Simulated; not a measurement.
## Ba$_{4}$Ti$_{4}$NO$_{11}$: field-gradient calculation (part 1 of 2)

- system: Ba$_{4}$Ti$_{4}$NO$_{11}$ (defect cell, 20 atoms in the cell)
- method: DFT, PBE, plane waves, PAW, spin-polarised

The structure derives from an entry of the Crystallography Open Database. Some settings of this run were made unusual or wrong on purpose. Figures and captions count atoms from 1; the log counts them from 0 in places.

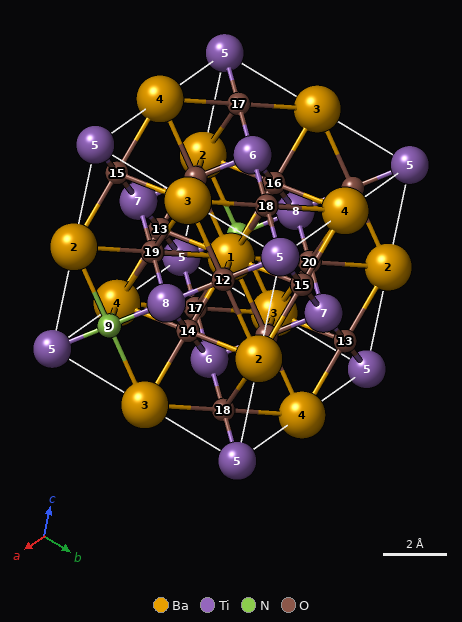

*The structure as given in the input (ball-and-stick view of the cell of the calculation, seen at an oblique angle; atoms are numbered from 1 in the order of the input).*

The input
```yaml
crystal:
  lattice:
    - [-4.006, 4.006, 4.006]
    - [4.006, -4.006, 4.006]
    - [4.006, 4.006, -4.006]
  atoms:
    - { symbol: Ba, position: [0.5, 0.5, 0.5] }
    - { symbol: Ba, position: [0.0, 0.0, 0.5] }
    - { symbol: Ba, position: [0.0, 0.5, 0.0] }
    - { symbol: Ba, position: [0.5, 0.0, 0.0] }
    - { symbol: Ti, position: [0.0, 0.0, 0.0] }
    - { symbol: Ti, position: [0.5, 0.5, 0.0] }
    - { symbol: Ti, position: [0.5, 0.0, 0.5] }
    - { symbol: Ti, position: [0.0, 0.5, 0.5] }
    - { symbol: "N", position: [0.0, 0.25, 0.25], spin: 1.0 }
    - { symbol: O, position: [0.5, 0.75, 0.25] }
    - { symbol: O, position: [0.5, 0.25, 0.75] }
    - { symbol: O, position: [0.0, 0.75, 0.75] }
    - { symbol: O, position: [0.25, 0.0, 0.25] }
    - { symbol: O, position: [0.75, 0.5, 0.25] }
    - { symbol: O, position: [0.75, 0.0, 0.75] }
    - { symbol: O, position: [0.25, 0.5, 0.75] }
    - { symbol: O, position: [0.25, 0.25, 0.0] }
    - { symbol: O, position: [0.75, 0.75, 0.0] }
    - { symbol: O, position: [0.75, 0.25, 0.5] }
    - { symbol: O, position: [0.25, 0.75, 0.5] }
magnetization:
  spin_polarized: true
  initial_magnetization: 40
kpoints:
  mp_grid: { grid: [3, 3, 3] }
scf:
  occupations: { method: fermi_dirac, width: 0.01 }
  max_iter: 50
hamiltonian:
  xc: pbe
  pseudopotentials: { kind: paw }
output:
  forces: true
  stress: true
  populations: true
  efg:
    quadrupole_moments_barn: { Ba: 0.236, Ti: 0.247, "N": 0.02044, O: -0.02558 }
    contact_densities: true
```

Command:
```bash
dft run input.yaml --threads 1 --pin off --max-ram 3072MiB --backend cpu --events-out ev --progress --plain --runs-dir out
```

Log
```
Warning: where an SCF of this run starts from atoms to list the orders of its open shells, Ti (sites 4, 5, 6, 7, from 0) starts with 2.00 μB on its 3d shell, in the place of the 2.05 μB that the deck gives it: its open shells can hold no more by Hund's first rule. To start from spheres of the given moment, type scf.initial_density.shell_occupations: []
Warning: where an SCF of this run starts from atoms to list the orders of its open shells, O (sites 9, 10, 11, 12, 13, 14, 15, 16, 17, 18, 19, from 0) starts with 2.00 μB on its 2p shell, in the place of the 2.05 μB that the deck gives it: its open shells can hold no more by Hund's first rule. To start from spheres of the given moment, type scf.initial_density.shell_occupations: []
Ba: output.efg is read without spin–orbit coupling, which moves field gradients at and beside such atoms by some per cent and up to a factor of two; PAW files take it under magnetization.noncollinear and magnetization.spin_orbit
Engine: dft, x86_64-unknown-linux-gnu
Pseudopotentials: kind: paw
Pseudopotential: Ba, paw, valence charge 10, recommended cutoff 420 eV (normal), Ba.paw
Pseudopotential: Ti, paw, valence charge 12, recommended cutoff 420 eV (normal), Ti.paw
Pseudopotential: N, paw, valence charge 5, recommended cutoff 420 eV (normal), N.paw
Pseudopotential: O, paw, valence charge 6, recommended cutoff 420 eV (normal), O.paw
Functional definition: PBE
  parameter kappa = 0.804
  parameter beta = 0.06672455060314922
  exchange = pbe_x(kappa = kappa, mu = beta*pi^2/3)
  correlation = pbe_c(beta = beta)
Crystal: 20 atoms, lattice volume = 257.154 Å³
Basis set: ecut = 420 eV, 5017 PW (Γ), exchange–correlation on 96×96×96 points (8 copies of the dense FFT grid, shifted against one another)
Bands: 120, of which v1, the nominal top of the filled ones, is band 80 counted from 1 (79 counted from 0)
Symmetry: 16 space group operations
Space group: I4/mmm (ITA 139), of the structure as read, at distance tolerance 6.4e-5 Å
Magnetic group: BNS 139.531 (UNI 1191), of the structure as read, at distance tolerance 6.4e-5 Å
k-points: 6 of 27
Non-local potential: Ba, projectors of the file, l = 0: 3, l = 1: 2, l = 2: 2, l = 3: 2
Non-local potential: Ti, projectors of the file, l = 0: 3, l = 1: 2, l = 2: 3, l = 3: 1
Non-local potential: N, projectors of the file, l = 0: 2, l = 1: 2, l = 2: 1
Non-local potential: O, projectors of the file, l = 0: 2, l = 1: 2, l = 2: 1
PAW form: soft (Blöchl's): semilocal exchange-correlation on the pseudo side does not see the compensation charge
PAW one-centre angular grid: Ba, 194 points (default); XC on 64 Gauss nodes
PAW one-centre angular grid: Ti, 590 points (default); XC on 64 Gauss nodes
PAW one-centre angular grid: N, 110 points (default); XC on 64 Gauss nodes
PAW one-centre angular grid: O, 110 points (default); XC on 64 Gauss nodes
Initial density: superposition of atomic densities (chi_scale 0.1, normalization cell, long waves kept (reshape's long-wave potential 0.01 eV rms))
Starting moments: Σ|m| = 40 μB on 20 of 20 sites
Initial wavefunctions: pseudopotential atomic-orbital guess
Functional: x = pbe(κ = 0.804, μ = 0.2195149727645171), c = pbe(β = 0.06672455060314922)
SCF iter   1: F=—  HF=-40445.758489 eV  |F-HF|=—  |Δ(HF+E_count)|=         —  Δρ=1.61e-1 (↑1.61e-1 ↓1.22e-1)  dr2=1.75e1  dr2_m=4.46e1  M=1.000 μB ∫|m|=2.429 μB  β_m=0.30  ethr=3.10e-3  ⟨swp⟩=9.8  Hψ=7625  notcnv=0  defer=9
Mixer restart at iter 1: flushing history
preconditioner: auto → Kerker (q_TF=auto, 2.518 Å⁻¹)  [metal: Δε(μ)=0.019 eV  Ē_g=12.626 eV  σ=0.010 eV  W_gap=0.42  n_scr=78 (ndim 8)  ℏωp=25.3 eV  f_vac=0.000  D(μ)=16.59/eV (n_scr^D=176)]
spin=Collinear: Kerker preconditioning applied to the charge; magnetization (m = ρ↑ − ρ↓) channel mixes plain (no charge-response kernel on spin).
SCF iter   2: F=—  HF=-40443.302365 eV  |F-HF|=—  |Δ(HF+E_count)|=    2.46e0  Δρ=1.07e-1 (↑1.07e-1 ↓9.22e-2)  dr2=7.46e0  dr2_m=2.25e1  M=1.000 μB ∫|m|=2.142 μB  β_m=0.63  ethr=3.10e-3  ⟨swp⟩=2.9  Hψ=2439  notcnv=0  defer=219
preconditioner: auto → Resta (q_TF=auto, 2.518 Å⁻¹)  ε∞=4.9  [insulator: Δε(μ)=0.028 eV  Ē_g=12.743 eV  σ=0.010 eV  W_gap=0.61  n_scr=78 (ndim 8)  ℏωp=25.3 eV  f_vac=0.000  D(μ)=9.52/eV (n_scr^D=78)  ε∞_Penn≈4.9]
spin=Collinear: Resta preconditioning applied to the charge; magnetization (m = ρ↑ − ρ↓) channel mixes plain (no charge-response kernel on spin).
SCF iter   3: F=—  HF=-40451.518866 eV  |F-HF|=—  |Δ(HF+E_count)|=    8.22e0  Δρ=1.39e-2 (↑1.16e-2 ↓1.39e-2)  dr2=5.44e-1  dr2_m=2.53e-1  M=1.000 μB ∫|m|=1.433 μB  β_m=0.70  ethr=3.10e-3  ⟨swp⟩=3.2  Hψ=2696  notcnv=0  defer=216
SCF iter   4: F=—  HF=-40451.995155 eV  |F-HF|=—  |Δ(HF+E_count)|=   4.76e-1  Δρ=4.94e-3 (↑4.07e-3 ↓4.94e-3)  dr2=8.29e-2  dr2_m=2.76e-2  M=1.000 μB ∫|m|=1.288 μB  β_m=0.85  ethr=3.42e-4  ⟨swp⟩=3.4  Hψ=2922  notcnv=0  defer=220
SCF iter   5: F=—  HF=-40452.020969 eV  |F-HF|=—  |Δ(HF+E_count)|=   2.58e-2  Δρ=1.14e-3 (↑1.14e-3 ↓6.90e-4)  dr2=5.01e-3  dr2_m=5.78e-4  M=1.000 μB ∫|m|=1.229 μB  β_m=0.92  ethr=5.22e-5  ⟨swp⟩=3.2  Hψ=2663  notcnv=0  defer=216
SCF iter   6: F=—  HF=-40452.024939 eV  |F-HF|=—  |Δ(HF+E_count)|=   3.97e-3  Δρ=3.86e-4 (↑3.81e-4 ↓3.86e-4)  dr2=1.29e-3  dr2_m=1.33e-5  M=1.000 μB ∫|m|=1.221 μB  β_m=0.88  ethr=3.15e-6  ⟨swp⟩=2.7  Hψ=2824  notcnv=0  defer=211
SCF iter   7: F=—  HF=-40452.025278 eV  |F-HF|=—  |Δ(HF+E_count)|=   3.39e-4  Δρ=1.07e-4 (↑1.04e-4 ↓1.07e-4)  dr2=8.91e-5  dr2_m=4.74e-6  M=1.000 μB ∫|m|=1.220 μB  β_m=0.94  ethr=8.09e-7  ⟨swp⟩=2.2  Hψ=2672  notcnv=0  defer=211
SCF iter   8: F=—  HF=-40452.025327 eV  |F-HF|=—  |Δ(HF+E_count)|=   4.90e-5  Δρ=4.29e-5 (↑3.71e-5 ↓4.29e-5)  dr2=1.24e-5  dr2_m=7.06e-8  M=1.000 μB ∫|m|=1.218 μB  β_m=0.91  ethr=5.61e-8  ⟨swp⟩=2.0  Hψ=2271  notcnv=0  defer=211
SCF iter   9: F=—  HF=-40452.025334 eV  |F-HF|=—  |Δ(HF+E_count)|=   7.35e-6  Δρ=1.03e-5 (↑9.27e-6 ↓1.03e-5)  dr2=9.27e-7  dr2_m=1.63e-8  M=1.000 μB ∫|m|=1.218 μB  β_m=0.94  ethr=7.80e-9  ⟨swp⟩=2.2  Hψ=2404  notcnv=0  defer=211
SCF iter  10: F=—  HF=-40452.025335 eV  |F-HF|=—  |Δ(HF+E_count)|=   7.73e-7  Δρ=3.55e-6 (↑3.55e-6 ↓3.49e-6)  dr2=1.22e-7  dr2_m=6.18e-10  M=1.000 μB ∫|m|=1.218 μB  β_m=0.95  ethr=5.83e-10  ⟨swp⟩=2.0  Hψ=2381  notcnv=0  defer=211
SCF iter  11: F=—  HF=-40452.025335 eV  |F-HF|=—  |Δ(HF+E_count)|=   6.82e-8  Δρ=9.72e-7 (↑9.26e-7 ↓9.72e-7)  dr2=9.24e-9  dr2_m=1.50e-10  M=1.000 μB ∫|m|=1.218 μB  β_m=0.97  ethr=7.67e-11  ⟨swp⟩=2.1  Hψ=2379  notcnv=0  defer=211
SCF iter  12: F=-40452.025335 eV  HF=-40452.025335 eV  |F-HF|=1.32e-8  |Δ(HF+E_count)|=   1.12e-8  Δρ=9.37e-7 (↑8.50e-7 ↓9.37e-7)  dr2=1.46e-8  dr2_m=1.55e-11  M=1.000 μB ∫|m|=1.218 μB  ethr=5.81e-12  ⟨swp⟩=13.7  Hψ=7551  notcnv=0
SCF 1 converged in 12 iterations: F = -40452.025335 eV  dr2 = 1.46e-8
  greatest PAW one-centre occupation: 0.999 electrons in one spin orbital (limit 2), on the Ti atom at site 6 (counted from 0), in its partial waves of l = 0
```

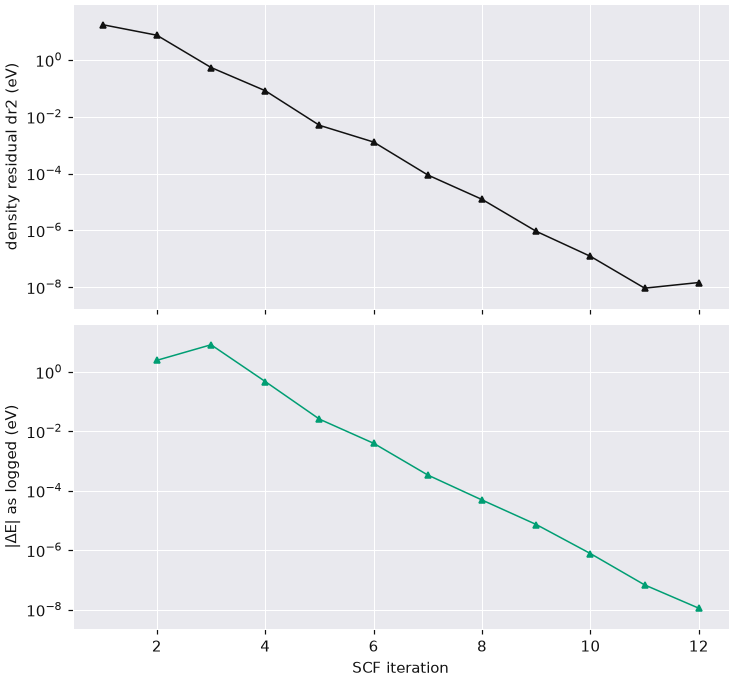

*Convergence of the self-consistent field: density residual dr2 and size of the energy change against the SCF iteration.*

The residual falls almost steadily, with no more than small rises.

```
SCF converged after 12 iterations
Magnetization: 1.0000 μB (80.0000 up, 79.0000 down)
Absolute magnetization: 1.2180 μB (∫|ρ↑−ρ↓|, with the PAW one-centre terms)
Spin contamination: 0.0133 ħ² per cell (⟨S²⟩ above its minimum at these occupations)
Per-site moments (μB) at R_I (Å): [(0.006184538213010626, 1.1684762782412403), (0.006184538213010376, 1.1684762782412403), (0.006184538213010572, 1.1684762782412403), (0.006184538213010504, 1.1684762782412403), (-0.026241993596094287, 0.8262375000000001), (-0.0077042105573005655, 0.8262375000000001), (-0.007704210557300571, 0.8262375000000001), (-0.026241993596094308, 0.8262375000000001), (0.501062328850329, 0.8262375000000001), (0.03510154474102936, 0.8262375000000001), (0.035101544741029285, 0.8262375000000001), (0.00890657517282675, 0.8262375000000001), (0.03557426217295936, 0.8262375000000001), (0.035574262172959344, 0.8262375000000001), (0.03557426217295936, 0.8262375000000001), (0.035574262172959316, 0.8262375000000001), (0.035574262172959135, 0.8262375000000001), (0.03557426217295927, 0.8262375000000001), (0.035574262172959094, 0.8262375000000001), (0.035574262172959274, 0.8262375000000001)]
Free energy (F): -40452.025335 eV
Harris-Foulkes:  -40452.025335 eV  (|F-HF|=1.32e-8)
Internal energy: -40452.021867 eV  (E = F + TS)
E sigma→0 (E₀):  -40452.023601 eV
Entropy (-TS):   -0.003468 eV (-0.173 meV/atom)
Fermi energy:    10.778950 eV
--- Per-component energies (eV) ---
  E_band       = -554.562706
  E_kinetic    = 3833.973968
  E_local      = -8253.206366  (includes V_loc(G=0)·N_el)
  E_nonlocal   = 813.039155
  E_hartree    = 3218.028868
  E_xc         = -1951.408903
  E_vxc        = -2165.762020  (∫ρ·V_xc dr)
  E_paw        = -26946.976212  (= ΣΔE_a)
  E_vpaw       = -1218.692179  (= ΣTr[D̂ρ^β])
  E_aug_tail   = 0.026995  (compensation charges beyond the density's cutoff)
  E_ewald      = -11165.499371
  E_smearing   = -0.003468  (= −TS)
  E_closure    = 0.000000  (closes the sum)
  Σ components = -40452.025335   (vs F -40452.025335, Δ=0.00e0)
--- Forces (eV/Å), atoms counted from 1 ---
  atom   1  Ba     0.00000000     0.11980758     0.11980758
  atom   2  Ba     0.00000000     0.11980758    -0.11980758
  atom   3  Ba     0.00000000    -0.11980758     0.11980758
  atom   4  Ba     0.00000000    -0.11980758    -0.11980758
  atom   5  Ti    -0.21379733     0.00000000     0.00000000
  atom   6  Ti     0.00000000    -0.00000000    -0.00000000
  atom   7  Ti     0.00000000     0.00000000    -0.00000000
  atom   8  Ti     0.21379733    -0.00000000     0.00000000
  atom   9  N      0.00000000     0.00000000    -0.00000000
  atom  10  O      0.00000000     0.00000000     0.00000000
  atom  11  O      0.00000000    -0.00000000     0.00000000
  atom  12  O      0.00000000     0.00000000     0.00000000
  atom  13  O      0.00596632     0.21558679     0.00000000
  atom  14  O     -0.00596632    -0.21558679    -0.00000000
  atom  15  O      0.00596632    -0.21558679    -0.00000000
  atom  16  O     -0.00596632     0.21558679     0.00000000
  atom  17  O      0.00596632     0.00000000     0.21558679
  atom  18  O      0.00596632     0.00000000    -0.21558679
  atom  19  O     -0.00596632    -0.00000000    -0.21558679
  atom  20  O     -0.00596632    -0.00000000     0.21558679
  max |Σ_I F_I| component: 5.55e-17 eV/Å
--- Stress (GPa, compression-positive) ---
        3.770772      -0.000000       0.000000
       -0.000000       2.904067      -0.000000
        0.000000       0.000000       2.904067
  P = ⅓ Tr σ = 3.1930 GPa (31.930 kbar)
```

Time and hardware: of two timed runs behind this (inputs of 20 atoms), the shorter took 43 s of wall time and the longer 59 s, on one thread of Intel Xeon Platinum 8488C (Sapphire Rapids). The hosts were shared with other jobs. The program was a development build.
